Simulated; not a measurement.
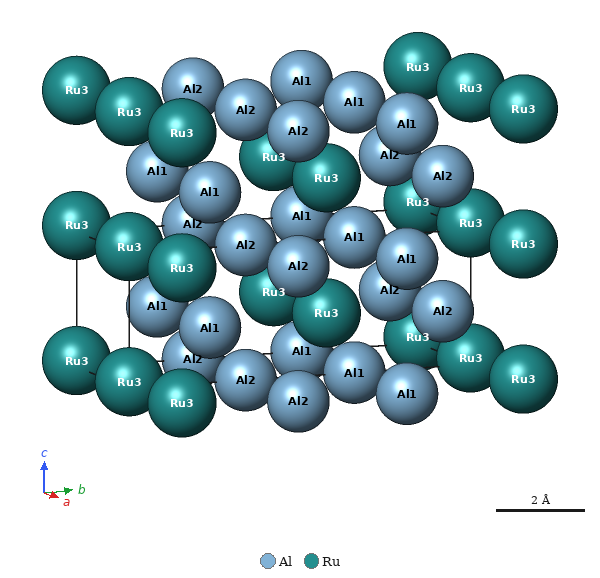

*The structure (spheres-only view of the cell 2 times as large as that of the calculation, set on its symmetry axes, repeated 2 × 1 × 2, seen slightly off an axis; atoms are numbered from 1 in the order of the input).*

## Al₂Ru: single-point calculation

The run: single-point calculation of Al₂Ru (3 atoms in the cell). Method and program: DFT, PBEsol, plane waves, PAW, spin-polarised.

The structure derives from a Materials Project entry. Some settings of this run were made unusual or wrong on purpose. Figures and captions count atoms from 1; the log counts them from 0 in places.

Input file:
```yaml
crystal:
  lattice:
    - [-1.560678882, 1.560678882, 4.2115520738]
    - [1.560678882, -1.560678882, 4.2115520738]
    - [1.560678882, 1.560678882, -4.2115520738]
  atoms:
    - { symbol: Al, position: [0.6590760825, 0.6590760825, 0.0] }
    - { symbol: Al, position: [0.3409239175, 0.3409239175, 0.0] }
    - { symbol: Ru, position: [-0.04805601, 0.0, -0.04805601] }
basis:
  ecutwfc: 420
kpoints:
  mp_grid: { grid: [22, 22, 22] }
hamiltonian:
  xc: pbesol
scf:
  occupations: { method: gaussian, width: 0.15 }
  max_iter: 50
output:
  forces: true
  eigenvalues: true
  stress: true
magnetization:
  spin_polarized: true
  initial_magnetization: 15
```

Launched with:
```bash
dft run input.yaml --threads 2 --pin off --max-ram 5120MiB --backend cpu --events-out ev --progress --plain --runs-dir out
```

Output:
```
Warning: where an SCF of this run starts from atoms to list the orders of its open shells, Al (sites 0, 1, from 0) starts with 1.00 μB on its 3p shell, in the place of the 5.00 μB that the deck gives it: its open shells can hold no more by Hund's first rule. To start from spheres of the given moment, type scf.initial_density.shell_occupations: []
Warning: where an SCF of this run starts from atoms to list the orders of its open shells, Ru (site 2, from 0) starts with 3.00 μB on its 4d shell and 1.00 μB on its 5s shell, in the place of the 5.00 μB that the deck gives it: its open shells can hold no more by Hund's first rule. To start from spheres of the given moment, type scf.initial_density.shell_occupations: []
basis.fft_grid_basis auto: the FFT boxes are laid along the combinations [[1, 0, 1], [0, 1, 1], [0, 0, 1]] of the cell's own vectors, 3.121, 3.121 and 4.755 Å long. The dense box has 24×24×32 points. Along the cell's own vectors, as sized, it would have 32×32×32, 1.78 times as many. Of the 4 symmetry operations that the crystal satisfies within crystal.symmetry.tolerance (time reversal apart; of a slab, those that keep its plane) the dense box along the cell's own vectors carries 4, and the one as laid loses 3 of those. basis.fft_grid_basis: typed keeps the cell's own vectors: state it where this run's energies or levels are differenced outside the engine with another run's, or held beside a run that keeps those vectors.
Engine: dft, x86_64-unknown-linux-gnu
Pseudopotentials: kind: paw
Pseudopotential: Al, paw, valence charge 3, recommended cutoff 420 eV (normal), Al.paw
Pseudopotential: Ru, paw, valence charge 16, recommended cutoff 420 eV (normal), Ru.paw
Functional definition: PBEsol
  exchange = pbesol_x
  correlation = pbesol_c
Crystal: 3 atoms, lattice volume = 41.033 Å³
Basis set: ecut = 420 eV, 795 PW (Γ), FFT grids on a1+a3, a2+a3, a3, exchange–correlation on 48×48×64 points (8 copies of the dense FFT grid, shifted against one another)
Bands: 23, of which v1, the nominal top of the filled ones, is band 11 counted from 1 (10 counted from 0)
Symmetry: 4 space group operations
Space group: Imm2 (ITA 44), of the structure as read, at distance tolerance 3.4e-5 Å
Magnetic group: BNS 44.229 (UNI 327), of the structure as read, at distance tolerance 3.4e-5 Å
k-points: 1530 of 10648 (time reversal used)
Non-local potential: Al, projectors of the file, l = 0: 2, l = 1: 2, l = 2: 1
Non-local potential: Ru, projectors of the file, l = 0: 3, l = 1: 2, l = 2: 2, l = 3: 1
PAW form: soft (Blöchl's): semilocal exchange-correlation on the pseudo side does not see the compensation charge
PAW frozen core: Al, regenerated for the run's functional, and the local potential with it (the file was generated under x = pbe(κ = 0.804, μ = 0.2195149727645171), c = pbe(β = 0.06672455060314922))
PAW frozen core: Ru, regenerated for the run's functional, and the local potential with it (the file was generated under x = pbe(κ = 0.804, μ = 0.2195149727645171), c = pbe(β = 0.06672455060314922))
PAW one-centre angular grid: Al, 110 points (default); XC on 64 Gauss nodes
PAW one-centre angular grid: Ru, 590 points (default); XC on 64 Gauss nodes
Initial density: superposition of atomic densities (chi_scale 0.1, normalization cell, long waves kept (reshape's long-wave potential 0.00 eV rms))
Starting moments: Σ|m| = 15 μB on 3 of 3 sites
Initial wavefunctions: pseudopotential atomic-orbital guess
Functional: x = pbesol(κ = 0.804, μ = 0.12345679012345678), c = pbesol(β = 0.046)
SCF iter   1: F=—  HF=-6783.250418 eV  |F-HF|=—  |Δ(HF+E_count)|=         —  Δρ=1.84e-1 (↑1.22e-1 ↓1.84e-1)  dr2=1.94e1  dr2_m=6.97e0  M=15.000 μB ∫|m|=15.000 μB  β_m=0.30  ethr=3.10e-3  ⟨swp⟩=7.0  Hψ=394705  notcnv=0
Mixer restart at iter 1: flushing history
preconditioner: auto → Kerker (q_TF=auto, 2.459 Å⁻¹)  [metal: Δε(μ)=0.001 eV  Ē_g=13.719 eV  σ=0.150 eV  W_gap=0.00  n_scr=10 (ndim 8)  ℏωp=22.1 eV  f_vac=0.000  D(μ)=7.26/eV (n_scr^D=118)]
spin=Collinear: Kerker preconditioning applied to the charge; magnetization (m = ρ↑ − ρ↓) channel mixes plain (no charge-response kernel on spin).
SCF iter   2: F=—  HF=-6864.181170 eV  |F-HF|=—  |Δ(HF+E_count)|=         —  Δρ=1.51e-1 (↑1.50e-1 ↓1.51e-1)  dr2=6.63e-1  dr2_m=8.36e0  M=0.552 μB ∫|m|=0.809 μB  β_m=0.30  ethr=3.10e-3  ⟨swp⟩=2.6  Hψ=160119  notcnv=0  defer=4441
Mixer restart at iter 2: flushing history
SCF iter   3: F=—  HF=-6865.691661 eV  |F-HF|=—  |Δ(HF+E_count)|=    1.51e0  Δρ=1.07e-1 (↑1.06e-1 ↓1.07e-1)  dr2=4.66e-1  dr2_m=4.16e0  M=0.344 μB ∫|m|=0.576 μB  β_m=0.65  ethr=3.02e-3  ⟨swp⟩=1.5  Hψ=86603  notcnv=0  defer=4444
SCF iter   4: F=—  HF=-6867.490133 eV  |F-HF|=—  |Δ(HF+E_count)|=    1.80e0  Δρ=8.51e-3 (↑8.51e-3 ↓4.81e-3)  dr2=5.76e-2  dr2_m=1.16e-2  M=0.004 μB ∫|m|=0.055 μB  β_m=0.82  ethr=2.12e-3  ⟨swp⟩=3.0  Hψ=125893  notcnv=0  defer=5328
SCF iter   5: F=—  HF=-6867.472213 eV  |F-HF|=—  |Δ(HF+E_count)|=   1.79e-2  Δρ=3.54e-3 (↑2.98e-3 ↓3.54e-3)  dr2=1.42e-2  dr2_m=4.45e-4  M=0.003 μB ∫|m|=0.021 μB  β_m=0.77  ethr=2.62e-4  ⟨swp⟩=1.4  Hψ=97398  notcnv=0  defer=5269
SCF iter   6: F=—  HF=-6867.473443 eV  |F-HF|=—  |Δ(HF+E_count)|=   1.23e-3  Δρ=1.31e-3 (↑1.09e-3 ↓1.31e-3)  dr2=1.93e-3  dr2_m=7.30e-5  M=0.001 μB ∫|m|=0.008 μB  β_m=0.89  ethr=6.46e-5  ⟨swp⟩=2.2  Hψ=101701  notcnv=0  defer=5259
SCF iter   7: F=—  HF=-6867.474278 eV  |F-HF|=—  |Δ(HF+E_count)|=   8.35e-4  Δρ=2.98e-4 (↑2.96e-4 ↓2.98e-4)  dr2=2.15e-4  dr2_m=1.35e-7  M=-0.000 μB ∫|m|=0.000 μB  β_m=0.94  ethr=8.76e-6  ⟨swp⟩=2.5  Hψ=96119  notcnv=0  defer=5260
SCF iter   8: F=—  HF=-6867.474248 eV  |F-HF|=—  |Δ(HF+E_count)|=   3.06e-5  Δρ=7.39e-5 (↑7.39e-5 ↓5.62e-5)  dr2=9.14e-6  dr2_m=1.33e-7  M=0.000 μB ∫|m|=0.000 μB  β_m=0.97  ethr=9.79e-7  ⟨swp⟩=2.1  Hψ=84267  notcnv=0  defer=5260
SCF iter   9: F=—  HF=-6867.474260 eV  |F-HF|=—  |Δ(HF+E_count)|=   1.28e-5  Δρ=2.66e-5 (↑2.66e-5 ↓2.41e-5)  dr2=1.67e-6  dr2_m=7.76e-10  M=0.000 μB ∫|m|=0.000 μB  β_m=0.99  ethr=4.15e-8  ⟨swp⟩=2.3  Hψ=96149  notcnv=0  defer=5260
SCF iter  10: F=—  HF=-6867.474261 eV  |F-HF|=—  |Δ(HF+E_count)|=   1.73e-7  Δρ=2.59e-6 (↑2.59e-6 ↓1.52e-6)  dr2=5.24e-9  dr2_m=6.78e-10  M=-0.000 μB ∫|m|=0.000 μB  β_m=0.99  ethr=7.58e-9  ⟨swp⟩=2.3  Hψ=88463  notcnv=0  defer=5260
SCF iter  11: F=—  HF=-6867.474261 eV  |F-HF|=—  |Δ(HF+E_count)|=  7.00e-11  Δρ=8.99e-7 (↑8.99e-7 ↓5.43e-7)  dr2=1.35e-9  dr2_m=1.73e-11  M=0.000 μB ∫|m|=0.000 μB  β_m=1.00  ethr=2.38e-11  ⟨swp⟩=2.1  Hψ=87754  notcnv=0  defer=5260
SCF iter  12: F=-6867.474261 eV  HF=-6867.474261 eV  |F-HF|=2.06e-10  |Δ(HF+E_count)|=  3.55e-11  Δρ=2.96e-7 (↑2.77e-7 ↓2.96e-7)  dr2=2.28e-10  dr2_m=6.58e-14  M=0.000 μB ∫|m|=0.000 μB  ethr=6.14e-12  ⟨swp⟩=6.3  Hψ=267175  notcnv=0
SCF 1 converged in 12 iterations: F = -6867.474261 eV  dr2 = 2.28e-10
  greatest PAW one-centre occupation: 0.999 electrons in one spin orbital (limit 2), on the Ru atom at site 2 (counted from 0), in its partial waves of l = 0
```

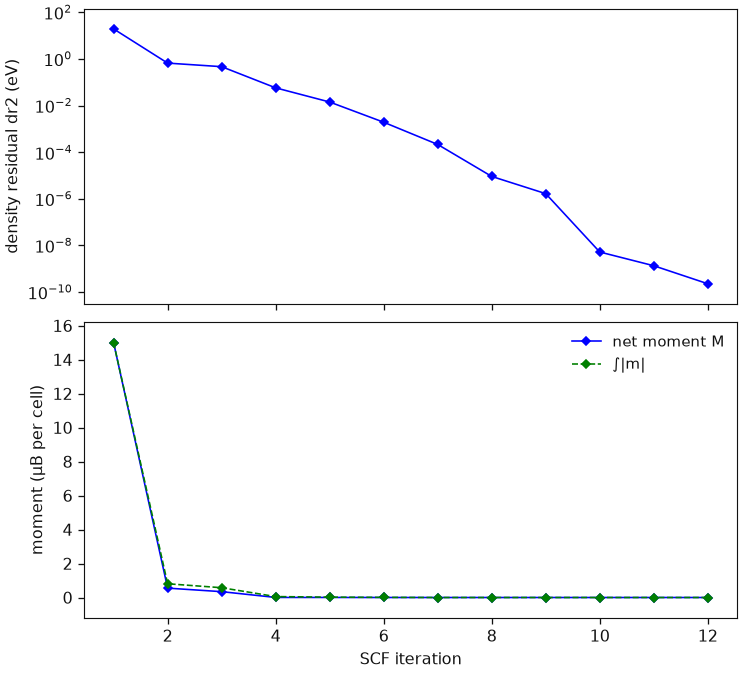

*Convergence of the self-consistent field: density residual dr2 and magnetic moment against the SCF iteration.*

The residual falls at every step. The net moment goes from 15.0 to 0.0 μB per cell, and ∫|m| falls to zero.

```
WARN: the starting moments were not kept: the SCF closed with an absolute magnetisation of 2.7e-7 μB, where they sum to 15 μB in size (3 sites). That is at most 0.1 of that sum. Measured as dr2_m measures the in/out step, that magnetisation stands 1.3e-14 eV from none, at or under the dr2_threshold of 1.0e-7 eV: it is no larger than a step whose dr2_m would equal this threshold. The system may hold no moment; this SCF shows only that its start led to no more than that. To try another start: raise the starting moments (crystal.atoms[].spin, magnetization.per_species, magnetization.initial_magnetization, or on a non-collinear deck that types none of these the spinor_matrix: blocks that start its atoms; where the total moment is fixed, keep their sum and leave initial_magnetization as it is; typed ones take the place of any that the run laid by itself, positive ones on a crystal's lanthanoids without a Hubbard term where scf.initial_density.shell_occupations: [] is typed) or, if the notice of its spin-set hold's release reads "site moments contracting" or "site moments show no strong build", lengthen the hold (scf.mixing.spin_hold: { on: { confirm: 4 } }). Each may lead to a state that holds a moment. A second SCF, from the converged charge density, with the starting moments and any scf.initial_density.shell_occupations laid on it anew, would have followed, and was not run: the deck does not ask for one (magnetization.retry_lost_moments is false, the default). To let it run, set magnetization.retry_lost_moments: true and run the deck again, where that key's refused combinations let it; where memory then withholds it, that run's warning says so.
SCF converged after 12 iterations
Magnetization: 0.0000 μB (11.0000 up, 11.0000 down)
Absolute magnetization: 0.0000 μB (∫|ρ↑−ρ↓|, with the PAW one-centre terms)
Spin contamination: 0.0000 ħ² per cell (⟨S²⟩ above its minimum at these occupations)
Per-site moments (μB) at R_I (Å): [(3.006155363745546e-8, 1.0288633271098122), (3.006155359523063e-8, 1.0288633271098122), (-1.2909021465328812e-7, 1.0288633271098122)]
Free energy (F): -6867.474261 eV
Harris-Foulkes:  -6867.474261 eV  (|F-HF|=2.06e-10)
Internal energy: -6867.471253 eV  (E = F + TS)
E sigma→0 (E₀):  -6867.472757 eV
Entropy (-TS):   -0.003008 eV (-1.003 meV/atom)
Fermi energy:    14.027010 eV
--- Per-component energies (eV) ---
  E_band       = -145.207347
  E_kinetic    = 567.182931
  E_local      = -2145.222818  (includes V_loc(G=0)·N_el)
  E_nonlocal   = 366.251353
  E_hartree    = 799.167885
  E_xc         = -271.264805
  E_vxc        = -300.860070  (∫ρ·V_xc dr)
  E_paw        = -4309.972428  (= ΣΔE_a)
  E_vpaw       = -230.895141  (= ΣTr[D̂ρ^β])
  E_aug_tail   = -0.000200  (compensation charges beyond the density's cutoff)
  E_ewald      = -1873.904745
  E_core_change = 0.291574  (= ΣΔE_core)
  E_smearing   = -0.003008  (= −TS)
  E_closure    = 0.000000  (closes the sum)
  Σ components = -6867.474261   (vs F -6867.474261, Δ=0.00e0)
--- Forces (eV/Å), atoms counted from 1 ---
  atom   1  Al     0.00000000    -0.66622007     0.11646983
  atom   2  Al     0.00000000    -0.66622007    -0.11646983
  atom   3  Ru     0.00000000     1.33244258     0.00000000
  max |Σ_I F_I| component: 2.44e-6 eV/Å
--- Stress (GPa, compression-positive) ---
        1.776556       0.000000       0.000000
        0.000000       0.865649       0.000000
        0.000000       0.000000       1.319600
  P = ⅓ Tr σ = 1.3206 GPa (13.206 kbar)
--- Band table (eV; the first three rows and the last of 3060) ---
  k-point 0 ↑: bands = ["-58.4616", "-28.5158", "-28.5009", "-28.4393", "3.1243", "8.6068", "10.1793", "11.9492", "12.0025", "12.2118", "13.0667", "16.4518", "18.6327", "20.1800", "20.1875", "20.2545", "20.2827", "21.9415", "26.1639", "26.5209", "30.0875", "31.6983", "32.6910"]
  k-point 1 ↑: bands = ["-58.4612", "-28.5183", "-28.5034", "-28.4388", "3.1924", "8.6660", "10.2096", "11.5845", "11.9348", "12.6037", "12.9798", "16.4385", "18.3700", "19.6537", "19.9811", "20.2421", "20.8100", "22.4830", "26.4053", "26.6116", "29.3008", "31.3416", "31.9663"]
  k-point 2 ↑: bands = ["-58.4602", "-28.5256", "-28.5106", "-28.4372", "3.3952", "8.8389", "10.3009", "11.1936", "11.6796", "12.7261", "13.1370", "16.4073", "17.9174", "18.8907", "19.6165", "20.0568", "21.7993", "23.5306", "26.6773", "26.9309", "27.9532", "30.7920", "31.3732"]
  k-point 1529 ↓: bands = ["-58.4615", "-28.5158", "-28.5011", "-28.4418", "4.9686", "5.6153", "10.0180", "11.3950", "12.4370", "12.4865", "13.0901", "17.1991", "17.2441", "20.2924", "20.5850", "22.4881", "24.0487", "24.2991", "24.4784", "24.5667", "27.5328", "27.5592", "29.1115"]
```

Outcome:

| quantity | value |
| --- | --- |
| outcome | converged |
| space group (tolerance 0.01 Å) | Imm2 (44) |
| electrons treated | 22 |
| free energy | −6867.4743 eV |
| Fermi energy | 14.027 eV |
| gap on the k-point mesh | none (metallic) |
| net moment of the cell | 0.00 μB |
| integrated absolute moment | 0.00 μB |
| pressure | 1.32 GPa |
| largest force (length of the vector) | 1.332 eV/Å |
| hardware | 2 threads of Intel Xeon (Sapphire Rapids), 32 GiB of memory available, shared host |
| wall time | 2 min (CPU time 3.9 min) |
| peak memory | 2.5 GiB |

Remarks:

The input was spoiled on purpose: an impossible spin (`magnetization`). It hardly changed the energy here: the run converged to that of the sound run within 1 meV per atom. Warnings of the run: some starting moments were not kept.
